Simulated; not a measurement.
## Geometry relaxation, with input and output: NiSi$_{32}$ (part 3 of 3)

The same run, continued: NiSi$_{32}$ (defect cell, 33 atoms in the cell); DFT PBE, scalar-relativistic, plane waves, PAW, spin-polarised; cutoff 420 eV, 2×2×2 k-mesh, Gaussian smearing of 0.02 eV, collinear spins. The structure derives from an entry of the Crystallography Open Database.

Trajectory as extended XYZ (Å, eV, eV/Å), 6 of the 10 frames kept, from step=1 to step=10:
```
33
Lattice="5.4697 -5.4697 -5.4697 -5.4697 5.4697 -5.4697 5.4697 5.4697 5.4697" Properties=species:S:1:pos:R:3:forces:R:3 step=1 energy=-26184.79226
Si    6.8371    1.3674   -1.3674    0.0296   0.0275  -0.0308
Si    4.1023   -4.1023   -4.1023   -0.3469   0.2439   0.4201
Si    4.1023    4.1023   -1.3674   -0.0321  -0.0449  -0.0065
Si    1.3674    1.3674   -6.8371    0.0365   0.0277  -0.0106
Si    1.3674   -1.3674   -4.1023    0.0281  -0.0432   0.0448
Si    4.1023    1.3674   -4.1023   -0.0338  -0.0035   0.0403
Si    4.1023   -1.3674   -1.3674   -0.0225  -0.0445  -0.0246
Si    1.3674    6.8371   -1.3674    0.0367  -0.0011  -0.0314
Si   -1.3674    1.3674   -4.1023   -0.0308   0.0206   0.0431
Si    1.3674    4.1023   -4.1023    0.0256  -0.0450   0.0385
Si    4.1023    4.1023    4.1023   -0.1761  -0.2706  -0.1312
Si    1.3674    1.3674   -1.3674    0.7243   0.5560  -0.6221
Si    4.1023    1.3674    1.3674   -0.0233   0.0225   0.0396
Si   -4.1023    4.1023   -4.1023    0.0473  -0.1092   0.0814
Si   -1.3674    4.1023   -1.3674   -0.0258  -0.0570  -0.0189
Si    1.3674    4.1023    1.3674    0.0244  -0.0605   0.0330
Si    5.4697    0.0000   -2.7348   -0.0001   0.0020   0.0011
Si    8.2045    0.0000    0.0000   -0.0099   0.0105  -0.0079
Si    2.7348    2.7348   -2.7348   -0.0294  -0.0119   0.0179
Si    0.0000    0.0000   -8.2045   -0.0040   0.0081   0.0097
Si    5.4697    2.7348    0.0000   -0.0009  -0.0013  -0.0007
Si    2.7348    0.0000   -5.4697    0.0000   0.0038  -0.0028
Si    2.7348   -2.7348   -2.7348   -0.0025   0.0132  -0.0075
Si    0.0000    5.4697   -2.7348   -0.0017   0.0046   0.0003
Si    2.7348    5.4697    0.0000    0.0006   0.0031  -0.0016
Si    0.0000    2.7348   -5.4697   -0.0009  -0.0010  -0.0033
Si    2.7348    2.7348    2.7348   -0.0203  -0.0064  -0.0253
Si    0.0000    0.0000   -2.7348   -0.0095   0.0103  -0.0337
Si    2.7348    0.0000    0.0000    0.0106   0.0088  -0.0043
Si    0.0000    8.2045    0.0000   -0.0040  -0.0151  -0.0043
Si   -2.7348    2.7348   -2.7348    0.0364  -0.0279   0.0321
Si    0.0000    2.7348    0.0000   -0.0093   0.0840  -0.0059
Ni   -0.0051    0.1620   -0.0914   -0.2165  -0.3035   0.1717
33
Lattice="5.4697 -5.4697 -5.4697 -5.4697 5.4697 -5.4697 5.4697 5.4697 5.4697" Properties=species:S:1:pos:R:3:forces:R:3 step=3 energy=-26184.86086
Si    6.8419    1.3672   -1.3685    0.0086   0.0049  -0.0060
Si    4.0726   -4.0796   -4.0631    0.0160  -0.0121   0.0071
Si    4.1129    4.1054   -1.3607   -0.0002  -0.0049   0.0016
Si    1.3693    1.3644   -6.8320    0.0073   0.0032  -0.0072
Si    1.3566   -1.3635   -4.0925    0.0014  -0.0035  -0.0016
Si    4.1093    1.3539   -4.1046   -0.0023   0.0024   0.0058
Si    4.0998   -1.3664   -1.3562    0.0007  -0.0061  -0.0009
Si    1.3686    6.8246   -1.3648    0.0069   0.0080  -0.0037
Si   -1.3681    1.3638   -4.0930   -0.0069   0.0046   0.0051
Si    1.3705    4.1099   -4.1129   -0.0033  -0.0012   0.0001
Si    4.0892    4.0729    4.0936    0.0206   0.0050   0.0192
Si    1.4243    1.4146   -1.4174    0.0277   0.0008   0.0012
Si    4.0994    1.3596    1.3680   -0.0028   0.0023   0.0075
Si   -4.1108    4.0978   -4.1042   -0.0070   0.0104  -0.0079
Si   -1.3671    4.0915   -1.3640   -0.0071  -0.0025  -0.0059
Si    1.3599    4.0902    1.3640    0.0042   0.0008   0.0052
Si    5.4727   -0.0080   -2.7291   -0.0020  -0.0004   0.0028
Si    8.2168    0.0060   -0.0016    0.0084  -0.0016   0.0092
Si    2.7696    2.7670   -2.7679    0.0059   0.0139  -0.0116
Si   -0.0031    0.0075   -8.2036   -0.0105   0.0019   0.0074
Si    5.4717    2.7286    0.0051   -0.0011  -0.0062   0.0001
Si    2.7332   -0.0092   -5.4668    0.0003   0.0009   0.0025
Si    2.7145   -2.7158   -2.7131   -0.0011   0.0065  -0.0043
Si   -0.0020    5.4621   -2.7338    0.0025  -0.0009   0.0053
Si    2.7363    5.4629    0.0075   -0.0013  -0.0019  -0.0022
Si   -0.0011    2.7303   -5.4649    0.0016  -0.0071   0.0007
Si    2.7229    2.7216    2.7233    0.0024   0.0090  -0.0009
Si    0.0028    0.0088   -2.7173    0.0153   0.0081   0.0095
Si    2.7225    0.0105   -0.0084    0.0072   0.0109  -0.0145
Si   -0.0015    8.1917   -0.0041   -0.0056  -0.0077  -0.0006
Si   -2.7343    2.7348   -2.7345   -0.0014   0.0057  -0.0044
Si    0.0014    2.7194   -0.0057    0.0112  -0.0102  -0.0052
Ni   -0.0197    0.1735   -0.1039   -0.0957  -0.0332  -0.0133
33
Lattice="5.4697 -5.4697 -5.4697 -5.4697 5.4697 -5.4697 5.4697 5.4697 5.4697" Properties=species:S:1:pos:R:3:forces:R:3 step=5 energy=-26184.91727
Si    6.8598    1.3719   -1.3697   -0.0165  -0.0110   0.0132
Si    4.0846   -4.0790   -4.0194    0.0446  -0.0190  -0.0461
Si    4.1210    4.0889   -1.3434   -0.0008   0.0150   0.0068
Si    1.3888    1.3580   -6.8189   -0.0214  -0.0084   0.0210
Si    1.3629   -1.3567   -4.0895    0.0007   0.0037   0.0093
Si    4.1189    1.3485   -4.0846    0.0048  -0.0138  -0.0171
Si    4.1278   -1.3794   -1.3505    0.0067   0.0180  -0.0001
Si    1.3893    6.8217   -1.3561   -0.0202  -0.0228   0.0093
Si   -1.3656    1.3709   -4.0852    0.0158  -0.0105  -0.0102
Si    1.3853    4.1139   -4.1110    0.0109  -0.0010   0.0034
Si    4.0854    4.0186    4.0816    0.0030  -0.0149  -0.0141
Si    1.4471    1.3916   -1.3898   -0.0850  -0.0488   0.0567
Si    4.1255    1.3545    1.3832    0.0123  -0.0044  -0.0211
Si   -4.1288    4.1331   -4.1302    0.0290  -0.0189   0.0209
Si   -1.3642    4.0887   -1.3673    0.0155   0.0044   0.0125
Si    1.3628    4.0923    1.3595   -0.0040  -0.0081  -0.0060
Si    5.4878   -0.0104   -2.7182    0.0028   0.0097  -0.0062
Si    8.2243    0.0063   -0.0026   -0.0805  -0.0019  -0.0095
Si    2.7696    2.7663   -2.7604   -0.0149  -0.0290   0.0229
Si   -0.0005    0.0055   -8.1706    0.0277  -0.0122  -0.0039
Si    5.4885    2.7195    0.0140    0.0023   0.0113  -0.0082
Si    2.7529   -0.0112   -5.4566   -0.0007   0.0015  -0.0089
Si    2.7158   -2.7025   -2.7064    0.0041  -0.0183   0.0028
Si    0.0176    5.4575   -2.7190   -0.0076   0.0032  -0.0079
Si    2.7525    5.4598    0.0140    0.0005   0.0106   0.0008
Si    0.0179    2.7207   -5.4541   -0.0075   0.0119  -0.0016
Si    2.7149    2.7109    2.7075   -0.0017  -0.0120   0.0069
Si    0.0022    0.0069   -2.7181   -0.0310  -0.0105  -0.0164
Si    2.7654    0.0079   -0.0055    0.0198  -0.0322   0.0386
Si    0.0009    8.1716   -0.0017    0.0175   0.0106   0.0090
Si   -2.7477    2.7579   -2.7535    0.0181  -0.0303   0.0268
Si    0.0020    2.7177   -0.0036   -0.0285  -0.0031   0.0032
Ni   -0.3335    0.2763   -0.3014    0.0840   0.2313  -0.0867
33
Lattice="5.4697 -5.4697 -5.4697 -5.4697 5.4697 -5.4697 5.4697 5.4697 5.4697" Properties=species:S:1:pos:R:3:forces:R:3 step=6 energy=-26184.94465
Si    6.8460    1.3680   -1.3658    0.0042   0.0020  -0.0017
Si    4.0953   -4.0902   -4.0200   -0.0096   0.0068  -0.0108
Si    4.1195    4.0897   -1.3429   -0.0020   0.0007  -0.0006
Si    1.3852    1.3550   -6.8121   -0.0023   0.0021  -0.0020
Si    1.3726   -1.3680   -4.0859   -0.0002   0.0005   0.0071
Si    4.1197    1.3451   -4.0873   -0.0029   0.0002  -0.0015
Si    4.1299   -1.3798   -1.3530   -0.0022   0.0003  -0.0013
Si    1.3853    6.8145   -1.3528   -0.0025   0.0011  -0.0028
Si   -1.3636    1.3680   -4.0963   -0.0009   0.0015   0.0052
Si    1.3860    4.1014   -4.0994    0.0079   0.0000   0.0001
Si    4.0950    4.0216    4.0923   -0.0089   0.0129  -0.0071
Si    1.4518    1.3794   -1.3770   -0.0091   0.0068  -0.0083
Si    4.1301    1.3551    1.3822   -0.0027   0.0015  -0.0009
Si   -4.1126    4.1179   -4.1155    0.0280  -0.0300   0.0287
Si   -1.3637    4.0985   -1.3660   -0.0006  -0.0048  -0.0010
Si    1.3725    4.0880    1.3700   -0.0002  -0.0067  -0.0005
Si    5.4865   -0.0124   -2.7221    0.0033  -0.0005  -0.0018
Si    8.2022    0.0023   -0.0001    0.0114  -0.0076   0.0062
Si    2.7684    2.7513   -2.7490   -0.0032  -0.0005   0.0000
Si    0.0106   -0.0053   -8.1682    0.0025  -0.0030  -0.0073
Si    5.4863    2.7242    0.0144    0.0035   0.0024   0.0008
Si    2.7504   -0.0118   -5.4545   -0.0017  -0.0027  -0.0019
Si    2.7233   -2.7181   -2.7039   -0.0003  -0.0009  -0.0014
Si    0.0176    5.4578   -2.7217   -0.0015  -0.0016  -0.0026
Si    2.7503    5.4568    0.0139   -0.0013   0.0012   0.0032
Si    0.0172    2.7240   -5.4557   -0.0005   0.0028   0.0023
Si    2.7231    2.7059    2.7201    0.0006   0.0013   0.0012
Si    0.0019    0.0027   -2.7394    0.0077  -0.0082   0.0094
Si    2.7740   -0.0054    0.0077   -0.0079  -0.0025   0.0023
Si    0.0106    8.1704    0.0076    0.0027   0.0081   0.0030
Si   -2.7362    2.7408   -2.7387    0.0042  -0.0033   0.0033
Si    0.0017    2.7416   -0.0007    0.0081  -0.0100   0.0077
Ni   -0.4061    0.4090   -0.4077   -0.0239   0.0304  -0.0272
33
Lattice="5.4697 -5.4697 -5.4697 -5.4697 5.4697 -5.4697 5.4697 5.4697 5.4697" Properties=species:S:1:pos:R:3:forces:R:3 step=8 energy=-26184.94593
Si    6.8463    1.3646   -1.3623   -0.0234  -0.0075   0.0070
Si    4.0959   -4.0917   -4.0225    0.0163  -0.0088   0.0125
Si    4.1199    4.0902   -1.3433    0.0064   0.0107   0.0034
Si    1.3837    1.3543   -6.8135   -0.0089  -0.0058   0.0052
Si    1.3780   -1.3730   -4.0876    0.0063  -0.0069  -0.0051
Si    4.1199    1.3453   -4.0884    0.0073  -0.0021  -0.0098
Si    4.1283   -1.3797   -1.3521    0.0065   0.0114   0.0052
Si    1.3836    6.8153   -1.3521   -0.0088  -0.0033   0.0068
Si   -1.3592    1.3646   -4.0954    0.0061  -0.0068  -0.0243
Si    1.3852    4.0970   -4.0947   -0.0068  -0.0059   0.0056
Si    4.0961    4.0254    4.0937    0.0140  -0.0192   0.0090
Si    1.4507    1.3780   -1.3762    0.0059  -0.0109   0.0140
Si    4.1281    1.3543    1.3816    0.0069  -0.0052  -0.0106
Si   -4.0998    4.1036   -4.1018   -0.0205   0.0243  -0.0218
Si   -1.3592    4.0976   -1.3624    0.0059   0.0233   0.0062
Si    1.3781    4.0899    1.3754    0.0063   0.0045   0.0068
Si    5.4864   -0.0122   -2.7213   -0.0112   0.0031  -0.0001
Si    8.1956   -0.0035    0.0055   -0.0140   0.0220  -0.0186
Si    2.7681    2.7484   -2.7466    0.0089  -0.0027   0.0033
Si    0.0135   -0.0093   -8.1732    0.0046  -0.0049   0.0238
Si    5.4865    2.7236    0.0145   -0.0113  -0.0013  -0.0035
Si    2.7507   -0.0123   -5.4561    0.0000   0.0103   0.0000
Si    2.7257   -2.7216   -2.7041    0.0034  -0.0019   0.0058
Si    0.0166    5.4577   -2.7219   -0.0007   0.0082   0.0014
Si    2.7510    5.4581    0.0145   -0.0007   0.0009  -0.0110
Si    0.0169    2.7240   -5.4555   -0.0019  -0.0020  -0.0090
Si    2.7261    2.7065    2.7239    0.0019  -0.0057   0.0011
Si    0.0089   -0.0038   -2.7469   -0.0208   0.0227  -0.0077
Si    2.7685   -0.0095    0.0115    0.0242  -0.0048   0.0048
Si    0.0133    8.1754    0.0111    0.0048  -0.0260   0.0052
Si   -2.7257    2.7307   -2.7285    0.0042  -0.0057   0.0057
Si    0.0091    2.7492    0.0061   -0.0222   0.0047  -0.0214
Ni   -0.4557    0.4614   -0.4588    0.0115  -0.0085   0.0100
33
Lattice="5.4697 -5.4697 -5.4697 -5.4697 5.4697 -5.4697 5.4697 5.4697 5.4697" Properties=species:S:1:pos:R:3:forces:R:3 step=10 energy=-26184.94669
Si    6.8429    1.3658   -1.3636    0.0007   0.0003  -0.0003
Si    4.0974   -4.0926   -4.0208   -0.0001  -0.0006   0.0006
Si    4.1199    4.0908   -1.3426   -0.0002  -0.0001   0.0001
Si    1.3836    1.3545   -6.8123    0.0002   0.0003   0.0001
Si    1.3773   -1.3726   -4.0858   -0.0004   0.0005  -0.0005
Si    4.1199    1.3447   -4.0887   -0.0003   0.0000   0.0002
Si    4.1296   -1.3789   -1.3524    0.0001   0.0000  -0.0003
Si    1.3836    6.8144   -1.3524    0.0002   0.0000  -0.0003
Si   -1.3610    1.3658   -4.0990   -0.0003   0.0003   0.0004
Si    1.3865    4.0972   -4.0950   -0.0001   0.0006  -0.0006
Si    4.0974    4.0230    4.0947    0.0000  -0.0008   0.0005
Si    1.4515    1.3771   -1.3749    0.0005  -0.0005   0.0002
Si    4.1296    1.3545    1.3810    0.0001   0.0004   0.0001
Si   -4.1024    4.1070   -4.1049   -0.0015   0.0016  -0.0016
Si   -1.3610    4.1011   -1.3636   -0.0002  -0.0004  -0.0002
Si    1.3773    4.0880    1.3747   -0.0004   0.0005  -0.0005
Si    5.4857   -0.0127   -2.7228    0.0003  -0.0001   0.0001
Si    8.1954   -0.0007    0.0029    0.0003  -0.0005   0.0005
Si    2.7694    2.7480   -2.7459   -0.0010  -0.0004   0.0004
Si    0.0142   -0.0095   -8.1699   -0.0005   0.0005  -0.0024
Si    5.4857    2.7249    0.0148    0.0003  -0.0001   0.0002
Si    2.7495   -0.0114   -5.4549   -0.0001  -0.0002   0.0002
Si    2.7264   -2.7217   -2.7030    0.0002  -0.0004  -0.0006
Si    0.0174    5.4583   -2.7228    0.0003  -0.0004   0.0001
Si    2.7495    5.4570    0.0135    0.0000  -0.0002   0.0002
Si    0.0174    2.7249   -5.4562    0.0003  -0.0002   0.0005
Si    2.7265    2.7051    2.7238    0.0003   0.0006   0.0005
Si    0.0055   -0.0008   -2.7466    0.0006   0.0000   0.0004
Si    2.7721   -0.0095    0.0117   -0.0025   0.0008  -0.0008
Si    0.0142    8.1720    0.0116   -0.0003   0.0026  -0.0003
Si   -2.7279    2.7326   -2.7305    0.0019  -0.0021   0.0019
Si    0.0055    2.7488    0.0029    0.0005  -0.0002  -0.0001
Ni   -0.4478    0.4527   -0.4505    0.0011  -0.0018   0.0016
```

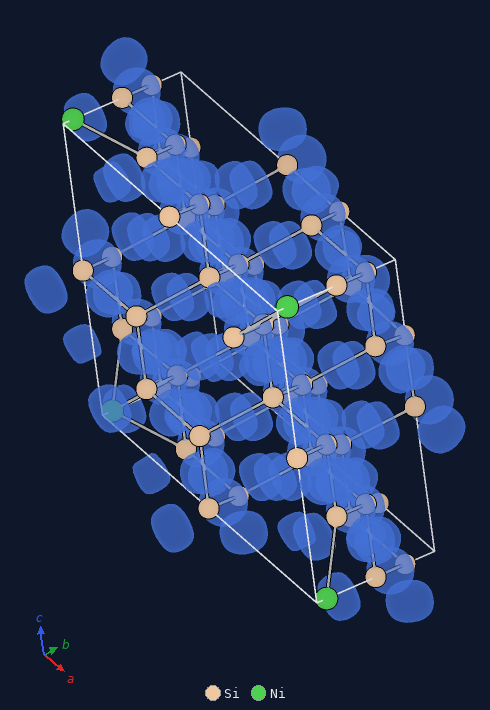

*Isosurface of the ELF at 0.8 (blue), seen slightly off an axis. Core shells and regions of very low density are left out. Sticks mark near contacts. The outline is the calculation cell.*

Profiles from the grid: Si–Ni (2.31 Å): the ELF is about 0.45 at the midpoint. In a PAW calculation such maps are meaningful between the atoms, not at the nuclei.

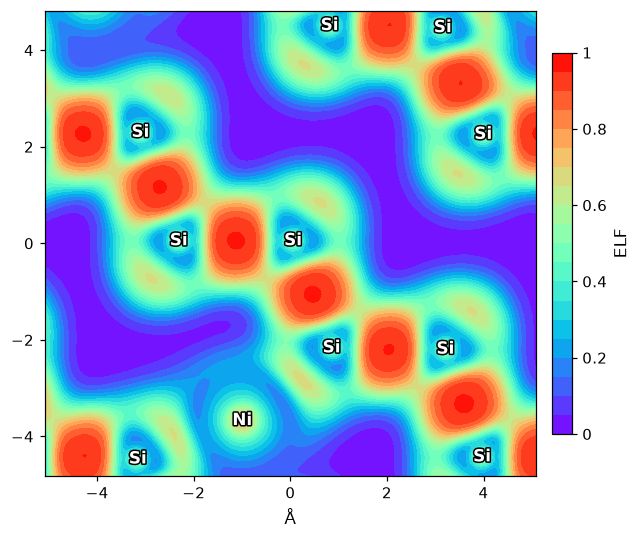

*Electron localisation function on the (001) plane of the calculation cell.*

Si–Ni (2.31 Å): the ELF is about 0.45 at the midpoint. Si–Si (2.36 Å): the ELF peaks at about 0.95 between the atoms (localised, shared-pair bonding). Si–Ni (2.38 Å): the ELF is about 0.40 at the midpoint. The strong features right at Ni lie inside the PAW spheres (semicore, d or f shells) and say nothing about bonding.

Summary:

| quantity | value |
| --- | --- |
| outcome | converged |
| electrons treated | 146 |
| free energy | −26184.9467 eV |
| Fermi energy | 6.541 eV |
| gap on the k-point mesh | 0.83 eV |
| net moment of the cell | 0.00 μB |
| integrated absolute moment | 0.00 μB |
| final volume | 654.55 Å³ |
| largest force (length of the vector) at the end | 0.003 eV/Å |
| wall time | 6.3 min (CPU time 25 min) |
| peak memory | 1.8 GiB |

Notes:

The program warns: some starting moments were not kept.
